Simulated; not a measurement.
## Run report: WSe2, geometry relaxation (part 1 of 2)

- system: WSe2 (slab, 3 atoms in the cell)
- method: DFT PBE+D3(BJ), scalar-relativistic, plane waves, PAW, no spin polarisation

The structure derives from an entry of the Crystallography Open Database. It belongs to a series of runs on one base structure; here: biaxial strain +0.070, atoms relaxed.

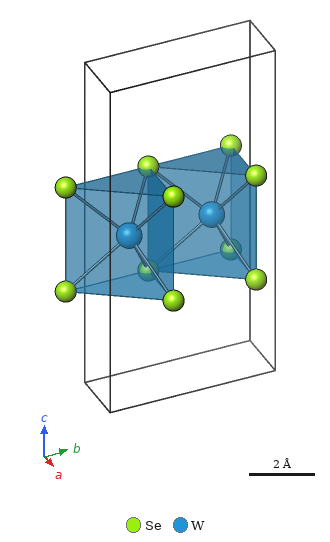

Figure 1. The structure as given in the input (polyhedral view of the 1 × 2 repeat of the cell, with the vacuum cut short, seen slightly off an axis; polyhedra are completed across the faces of the cell). An atom can appear more than once, as a periodic image.

### Key numbers

| quantity | value |
| --- | --- |
| outcome | converged |
| electrons treated | 46 |
| free energy | −21325.2902 eV |
| vacuum level above the Fermi level, top face | 4.76 eV |
| vacuum level above the Fermi level, bottom face | 4.76 eV |
| Fermi energy | −4.758 eV |
| gap on the k-point mesh | 0.67 eV |
| gap on the band path | 0.67 eV |
| final volume | 350.39 Å³ |
| vacuum level above the Fermi level (upper face) | 4.76 eV |
| largest force (length of the vector) at the end | under 0.001 eV/Å |
| hardware | 2 threads of Intel Xeon (Granite Rapids), 32 GiB of memory available, shared host |
| wall time | 30 s (CPU time 58 s) |
| peak memory | 0.63 GiB |

### Remarks

The program warns: the SCF threshold is looser than advised for the printed stress; the exchange-correlation potential is rough where the density is thin. Spin–orbit coupling is left out, which matters for W.

### Input
```yaml
crystal:
  lattice:
    - [3.5155073254, 0.0, 0.0]
    - [-1.7577536627, 3.044518651, 0.0]
    - [0.0, 0.0, 32.7374894635]
  atoms:
    - { symbol: Se, position: [0.3333333333, 0.6666666667, 0.4485393955] }
    - { symbol: W, position: [0.6666666667, 0.3333333333, 0.5] }
    - { symbol: Se, position: [0.3333333333, 0.6666666667, 0.5514606045] }
  periodic: [true, true, false]
basis:
  ecutwfc: 420
kpoints:
  mp_grid: { grid: [12, 12, 1] }
  band_path:
    path:
      - [0, 0, 0]
      - [0.5, 0, 0]
      - [0.3333333333333, 0.3333333333333, 0]
      - [0, 0, 0]
    npoints: 8
hamiltonian:
  xc: pbe
  dispersion: d3bj
scf:
  occupations: { method: gaussian, width: 0.02 }
output:
  forces: true
  stress: true
  eigenvalues: true
  write_density: true
  write_potential: true
  elf: true
  volumetric_format: npy
relax:
  adjacent_minimum: "off"
  f_tol: 0.01
  max_steps: 40
```

Launched with:
```bash
dft run input.yaml --threads 2 --pin off --max-ram 5120MiB --backend cpu --events-out ev --progress --plain --runs-dir out
```

### Output
```
Warning: output.stress: scf.convergence.dr2_threshold = 1e-7 eV (the SCF's general default) is looser than the 3e-10 eV advised for a printed stress (1e-10 eV for each atom of the cell: 3). What an SCF threshold leaves in a stress goes as its square root, and in the free energy as the threshold itself, and one threshold admits the most on a small cell: of the crystals measured, under no hybrid functional and no lock of the moments, on runs that ended without the residual-converged pass, on stresses that held no estimate of that error, the worst erred by over 100 MPa in a component at 1e-7 eV an atom and by under 5 at 1e-10. Every solve of this run answers to scf.convergence.dr2_threshold, and the tensor of one is reported: a single SCF on the reported geometry and on this run's grids (its basis.xc_grid and basis.ecutrho_ratio typed), with scf.convergence.dr2_threshold at 3e-10 eV or tighter, prints it and tightens no other solve. Else set scf.convergence.dr2_threshold to 3e-10 eV or tighter. The threshold is an SCF's pass mark: one that does not reach it within its budget of iterations ends unconverged, or closes short of it on a stop that the run arms, and scf.convergence.dr2_threshold's page says what that costs each kind of run
Engine: dft, x86_64-unknown-linux-gnu
Pseudopotentials: kind: paw
Pseudopotential: Se, paw, valence charge 16, recommended cutoff 420 eV (normal), Se.paw
Pseudopotential: W, paw, valence charge 14, recommended cutoff 420 eV (normal), W.paw
Functional definition: PBE
  parameter kappa = 0.804
  parameter beta = 0.06672455060314922
  exchange = pbe_x(kappa = kappa, mu = beta*pi^2/3)
  correlation = pbe_c(beta = beta)
Crystal: 3 atoms, lattice volume = 350.390 Å³
Basis set: ecut = 420 eV, 6811 PW (Γ), exchange–correlation on 48×48×450 points (8 copies of the dense FFT grid, shifted against one another)
Bands: 28, of which v1, the nominal top of the filled ones, is band 23 counted from 1 (22 counted from 0)
Symmetry: 12 space group operations
Space group: P-6m2 (ITA 187), of the structure as read, at distance tolerance 7.0e-5 Å
k-points: 19 of 144 (time reversal used)
Non-local potential: Se, projectors of the file, l = 0: 2, l = 1: 2, l = 2: 3, l = 3: 1
Non-local potential: W, projectors of the file, l = 0: 3, l = 1: 2, l = 2: 2, l = 3: 1
PAW form: soft (Blöchl's): semilocal exchange-correlation on the pseudo side does not see the compensation charge
PAW one-centre angular grid: Se, 590 points (default); XC on 64 Gauss nodes
PAW one-centre angular grid: W, 590 points (default); XC on 64 Gauss nodes
Initial density: superposition of atomic densities (neutral atoms: chi_scale 0, normalization atom), corrected by the library's trained network
Initial wavefunctions: pseudopotential atomic-orbital guess
Functional: x = pbe(κ = 0.804, μ = 0.2195149727645171), c = pbe(β = 0.06672455060314922)
SCF iter   1: F=—  HF=-21325.188802 eV  |F-HF|=—  |Δ(HF+E_count)|=         —  Δρ=1.95e-3  dr2=7.97e-3  ethr=1.77e-3  ⟨swp⟩=14.0  Hψ=3450  notcnv=0
preconditioner: auto → Resta (q_TF=auto, 1.945 Å⁻¹)  ε∞=2.1  [insulator: Δε(μ)=1.043 eV  Ē_g=7.992 eV  σ=0.020 eV  W_gap=1.00  n_scr=20 (ndim 8)  ℏωp=8.4 eV  f_vac=0.783  D(μ)=0.00/eV (n_scr^D=0)  ε∞_Penn≈2.1  vacuum switching on, ρ_ref=4.6e-3 e/Å³]
SCF iter   2: F=—  HF=-21325.193801 eV  |F-HF|=—  |Δ(HF+E_count)|=   5.00e-3  Δρ=1.21e-3  dr2=6.92e-3  ethr=1.73e-5  ⟨swp⟩=4.0  Hψ=1540  notcnv=0  defer=19
SCF iter   3: F=—  HF=-21325.194477 eV  |F-HF|=—  |Δ(HF+E_count)|=   6.76e-4  Δρ=7.96e-4  dr2=1.76e-3  ethr=1.50e-5  ⟨swp⟩=2.6  Hψ=789  notcnv=0  defer=19
SCF iter   4: F=—  HF=-21325.195457 eV  |F-HF|=—  |Δ(HF+E_count)|=   9.79e-4  Δρ=3.37e-4  dr2=2.79e-4  ethr=3.84e-6  ⟨swp⟩=2.3  Hψ=728  notcnv=0  defer=19
SCF iter   5: F=—  HF=-21325.195624 eV  |F-HF|=—  |Δ(HF+E_count)|=   1.67e-4  Δρ=7.76e-5  dr2=1.99e-5  ethr=6.07e-7  ⟨swp⟩=3.1  Hψ=831  notcnv=0  defer=19
iter 6 did not close the SCF: its close was put off until two iterations running show no level that it waits for move by more than its bar (scf_convergence_deferred on its scf_iter line)
SCF iter   6: F=-21325.195634 eV  HF=-21325.195634 eV  |F-HF|=2.77e-7  |Δ(HF+E_count)|=   1.02e-5  Δρ=1.11e-5  dr2=7.36e-7  ethr=5.43e-9  ⟨swp⟩=25.2  Hψ=6331  notcnv=0
SCF iter   7: F=-21325.195635 eV  HF=-21325.195635 eV  |F-HF|=2.36e-8  |Δ(HF+E_count)|=   1.47e-7  Δρ=1.29e-6  dr2=6.53e-9  ethr=1.60e-9  ⟨swp⟩=13.9  Hψ=4695  notcnv=0
SCF 1 converged in 7 iterations: F = -21325.195635 eV  dr2 = 6.53e-9
  greatest PAW one-centre occupation: 1.000 electrons in one spin orbital (limit 2), on the Se atom at site 0 (counted from 0), in its partial waves of l = 2
relax step   1: F+E_penalty+E_count = -21325.19563459 eV  Δ(F+E_penalty+E_count) = +0.000e0 eV  max|allowed force component| = 1.170e0 eV/Å  Δτ_max = 0.0000 Å  (7 SCF iters, dr2 threshold 2.50e-6 eV, accepted)
Initial density: handed on by an earlier stage of this run
Initial wavefunctions: those handed on with the density
iter 1 solved again at ethr=3.60e-4 eV; its pass at ethr=3.10e-3 eV (dr2=1.65e-1 eV) is discarded
SCF iter   1: F=—  HF=-21325.072154 eV  |F-HF|=—  |Δ(HF+E_count)|=         —  Δρ=6.19e-3  dr2=1.67e-1  ethr=3.60e-4  ⟨swp⟩=2.2  Hψ=2715  notcnv=0  defer=18
preconditioner: auto → LDOS  [insulator: Δε(μ)=0.116 eV  Ē_g=8.595 eV  σ=0.020 eV  W_gap=0.58  n_scr=20 (ndim 8)  ℏωp=8.4 eV  f_vac=0.796  D(μ)=1.00/eV (n_scr^D=6)  ε∞_Penn≈2.0  β→1.0]
SCF iter   2: F=—  HF=-21325.082403 eV  |F-HF|=—  |Δ(HF+E_count)|=   1.02e-2  Δρ=5.81e-3  dr2=2.72e-1  ethr=3.60e-4  ⟨swp⟩=4.0  Hψ=1121  notcnv=0  defer=18
preconditioner: auto → Resta (q_TF=auto, 1.945 Å⁻¹)  ε∞=1.9  [insulator: Δε(μ)=0.080 eV  Ē_g=8.773 eV  σ=0.020 eV  W_gap=1.00  n_scr=20 (ndim 8)  ℏωp=8.4 eV  f_vac=0.794  D(μ)=0.02/eV (n_scr^D=0)  ε∞_Penn≈1.9  vacuum switching on, ρ_ref=5.6e-3 e/Å³  β→0.5]
SCF iter   3: F=—  HF=-21325.037014 eV  |F-HF|=—  |Δ(HF+E_count)|=   4.54e-2  Δρ=1.41e-3  dr2=9.94e-3  ethr=3.60e-4  ⟨swp⟩=3.1  Hψ=968  notcnv=0  defer=18
SCF iter   4: F=—  HF=-21325.037229 eV  |F-HF|=—  |Δ(HF+E_count)|=   2.15e-4  Δρ=4.52e-4  dr2=5.43e-4  ethr=2.16e-5  ⟨swp⟩=3.1  Hψ=968  notcnv=0  defer=18
SCF iter   5: F=—  HF=-21325.037369 eV  |F-HF|=—  |Δ(HF+E_count)|=   1.41e-4  Δρ=1.53e-4  dr2=6.18e-5  ethr=1.18e-6  ⟨swp⟩=3.0  Hψ=1078  notcnv=0  defer=18
SCF iter   6: F=-21325.037393 eV  HF=-21325.037393 eV  |F-HF|=1.83e-8  |Δ(HF+E_count)|=   2.32e-5  Δρ=3.19e-5  dr2=4.03e-6  ethr=1.34e-7  ⟨swp⟩=28.7  Hψ=7124  notcnv=0
SCF 2 converged in 6 iterations: F = -21325.037393 eV  dr2 = 4.03e-6
  greatest PAW one-centre occupation: 1.000 electrons in one spin orbital (limit 2), on the Se atom at site 2 (counted from 0), in its partial waves of l = 2
relax step   2: F+E_penalty+E_count = -21325.03739262 eV  Δ(F+E_penalty+E_count) = +1.582e-1 eV  max|allowed force component| = 2.250e0 eV/Å  Δτ_max = 0.1950 Å  (6 SCF iters, dr2 threshold 8.56e-5 eV, rejected (line search))
SCF iter   1: F=—  HF=-21325.300982 eV  |F-HF|=—  |Δ(HF+E_count)|=         —  Δρ=3.52e-3  dr2=5.26e-2  ethr=1.12e-3  ⟨swp⟩=5.8  Hψ=1675  notcnv=0  defer=5
preconditioner: auto → Resta (q_TF=auto, 1.945 Å⁻¹)  ε∞=2.0  [insulator: Δε(μ)=0.629 eV  Ē_g=8.344 eV  σ=0.020 eV  W_gap=1.00  n_scr=20 (ndim 8)  ℏωp=8.4 eV  f_vac=0.786  D(μ)=0.00/eV (n_scr^D=0)  ε∞_Penn≈2.0  vacuum switching on, ρ_ref=5.0e-3 e/Å³]
SCF iter   2: F=—  HF=-21325.294280 eV  |F-HF|=—  |Δ(HF+E_count)|=   6.70e-3  Δρ=2.06e-3  dr2=3.67e-2  ethr=1.14e-4  ⟨swp⟩=3.9  Hψ=1141  notcnv=0  defer=19
SCF iter   3: F=—  HF=-21325.289490 eV  |F-HF|=—  |Δ(HF+E_count)|=   4.79e-3  Δρ=1.19e-3  dr2=5.82e-3  ethr=7.98e-5  ⟨swp⟩=3.0  Hψ=912  notcnv=0  defer=19
SCF iter   4: F=—  HF=-21325.288833 eV  |F-HF|=—  |Δ(HF+E_count)|=   6.57e-4  Δρ=4.06e-4  dr2=4.42e-4  ethr=1.27e-5  ⟨swp⟩=3.0  Hψ=857  notcnv=0  defer=19
SCF iter   5: F=—  HF=-21325.288816 eV  |F-HF|=—  |Δ(HF+E_count)|=   1.70e-5  Δρ=1.02e-4  dr2=5.59e-5  ethr=9.62e-7  ⟨swp⟩=3.1  Hψ=835  notcnv=0  defer=19
SCF iter   6: F=—  HF=-21325.288844 eV  |F-HF|=—  |Δ(HF+E_count)|=   2.80e-5  Δρ=1.35e-5  dr2=1.22e-6  ethr=1.22e-7  ⟨swp⟩=3.2  Hψ=888  notcnv=0  defer=19
iter 7 did not close the SCF: its close was put off until two iterations running show no level that it waits for move by more than its bar (scf_convergence_deferred on its scf_iter line)
SCF iter   7: F=-21325.288844 eV  HF=-21325.288844 eV  |F-HF|=8.60e-8  |Δ(HF+E_count)|=  3.57e-10  Δρ=3.55e-6  dr2=6.66e-8  ethr=2.17e-10  ⟨swp⟩=22.7  Hψ=6067  notcnv=0
iter 8 did not close the SCF: its close was put off until two iterations running show no level that it waits for move by more than its bar (scf_convergence_deferred on its scf_iter line)
SCF iter   8: F=-21325.288844 eV  HF=-21325.288844 eV  |F-HF|=7.65e-9  |Δ(HF+E_count)|=   1.03e-7  Δρ=6.09e-7  dr2=2.61e-9  ethr=1.45e-10  ⟨swp⟩=11.7  Hψ=4020  notcnv=0
SCF iter   9: F=-21325.288844 eV  HF=-21325.288844 eV  |F-HF|=5.38e-10  |Δ(HF+E_count)|=   8.36e-9  Δρ=1.88e-7  dr2=4.01e-10  ethr=5.68e-12  ⟨swp⟩=8.7  Hψ=3437  notcnv=0
SCF 3 converged in 9 iterations: F = -21325.288844 eV  dr2 = 4.01e-10
relax step   3: F+E_penalty+E_count = -21325.28884405 eV  Δ(F+E_penalty+E_count) = -9.321e-2 eV  max|allowed force component| = 1.524e-1 eV/Å  Δτ_max = 0.0871 Å  (9 SCF iters, accepted)
SCF iter   1: F=—  HF=-21325.290276 eV  |F-HF|=—  |Δ(HF+E_count)|=         —  Δρ=2.94e-4  dr2=3.85e-4  ethr=8.05e-6  ⟨swp⟩=2.9  Hψ=1123  notcnv=0  defer=19
preconditioner: auto → Resta (q_TF=auto, 1.945 Å⁻¹)  ε∞=2.0  [insulator: Δε(μ)=0.673 eV  Ē_g=8.275 eV  σ=0.020 eV  W_gap=1.00  n_scr=20 (ndim 8)  ℏωp=8.4 eV  f_vac=0.787  D(μ)=0.00/eV (n_scr^D=0)  ε∞_Penn≈2.0  vacuum switching on, ρ_ref=5.0e-3 e/Å³]
SCF iter   2: F=—  HF=-21325.290258 eV  |F-HF|=—  |Δ(HF+E_count)|=   1.80e-5  Δρ=1.79e-4  dr2=2.78e-4  ethr=8.36e-7  ⟨swp⟩=3.1  Hψ=976  notcnv=0  defer=19
SCF iter   3: F=—  HF=-21325.290223 eV  |F-HF|=—  |Δ(HF+E_count)|=   3.54e-5  Δρ=1.01e-4  dr2=4.24e-5  ethr=6.03e-7  ⟨swp⟩=3.1  Hψ=786  notcnv=0  defer=19
SCF iter   4: F=—  HF=-21325.290218 eV  |F-HF|=—  |Δ(HF+E_count)|=   4.87e-6  Δρ=3.23e-5  dr2=2.45e-6  ethr=9.21e-8  ⟨swp⟩=3.0  Hψ=797  notcnv=0  defer=19
SCF iter   5: F=-21325.290218 eV  HF=-21325.290218 eV  |F-HF|=1.77e-7  |Δ(HF+E_count)|=   6.63e-8  Δρ=9.30e-6  dr2=4.92e-7  ethr=3.16e-9  ⟨swp⟩=25.4  Hψ=6386  notcnv=0
SCF 4 converged in 5 iterations: F = -21325.290218 eV  dr2 = 4.92e-7
relax step   4: F+E_penalty+E_count = -21325.29021756 eV  Δ(F+E_penalty+E_count) = -1.374e-3 eV  max|allowed force component| = 1.202e-4 eV/Å  Δτ_max = 0.0091 Å  (5 SCF iters, dr2 threshold 1.45e-6 eV, accepted)
iter 1 solved again at ethr=1.08e-9 eV; its pass at ethr=3.10e-3 eV (dr2=4.95e-7 eV) is discarded
SCF iter   1: F=—  HF=-21325.290176 eV  |F-HF|=—  |Δ(HF+E_count)|=         —  Δρ=9.31e-6  dr2=4.94e-7  ethr=1.08e-9  ⟨swp⟩=1.0  Hψ=1520  notcnv=0
preconditioner: auto → Resta (q_TF=auto, 1.945 Å⁻¹)  ε∞=2.0  [insulator: Δε(μ)=0.673 eV  Ē_g=8.272 eV  σ=0.020 eV  W_gap=1.00  n_scr=20 (ndim 8)  ℏωp=8.4 eV  f_vac=0.787  D(μ)=0.00/eV (n_scr^D=0)  ε∞_Penn≈2.0  vacuum switching on, ρ_ref=5.0e-3 e/Å³]
SCF iter   2: F=—  HF=-21325.290218 eV  |F-HF|=—  |Δ(HF+E_count)|=   4.15e-5  Δρ=7.03e-6  dr2=4.50e-7  ethr=1.07e-9  ⟨swp⟩=2.0  Hψ=646  notcnv=0
SCF iter   3: F=-21325.290218 eV  HF=-21325.290218 eV  |F-HF|=5.12e-8  |Δ(HF+E_count)|=   5.02e-8  Δρ=3.58e-6  dr2=4.63e-8  ethr=2.17e-10  ⟨swp⟩=14.9  Hψ=5092  notcnv=0
SCF 5 converged in 3 iterations: F = -21325.290218 eV  dr2 = 4.63e-8
relax step   5: F+E_penalty+E_count = -21325.29021781 eV  Δ(F+E_penalty+E_count) = -2.525e-7 eV  max|allowed force component| = 1.474e-5 eV/Å  Δτ_max = 0.0000 Å  (3 SCF iters, accepted)
```

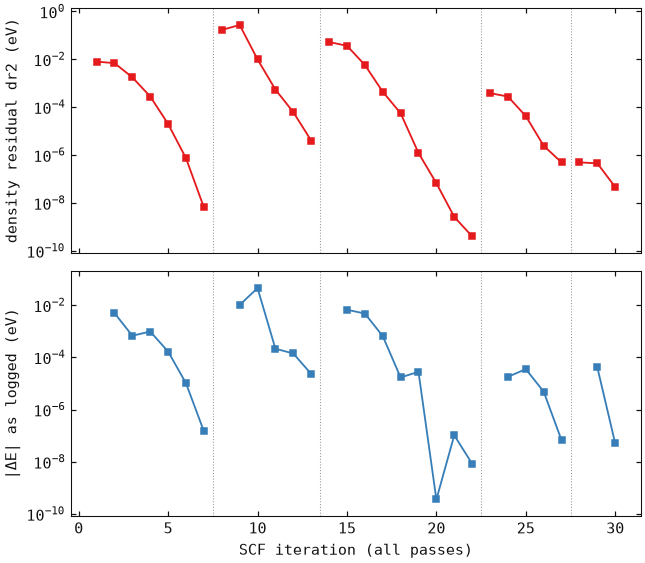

Figure 2. Convergence of the self-consistent field: density residual dr2 and size of the energy change against the SCF iteration. The dotted lines part the SCF passes of the relaxation: geometry steps, rejected trials and re-solves on a re-selected basis. The 5 passes take 3 to 9 iterations each, 30 in all.

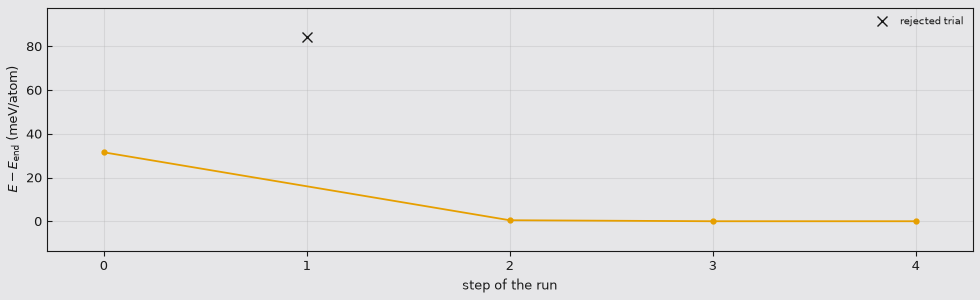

Figure 3. Progress of the relaxation, step by step (the first geometry is step 0 here and step 1 in the log).
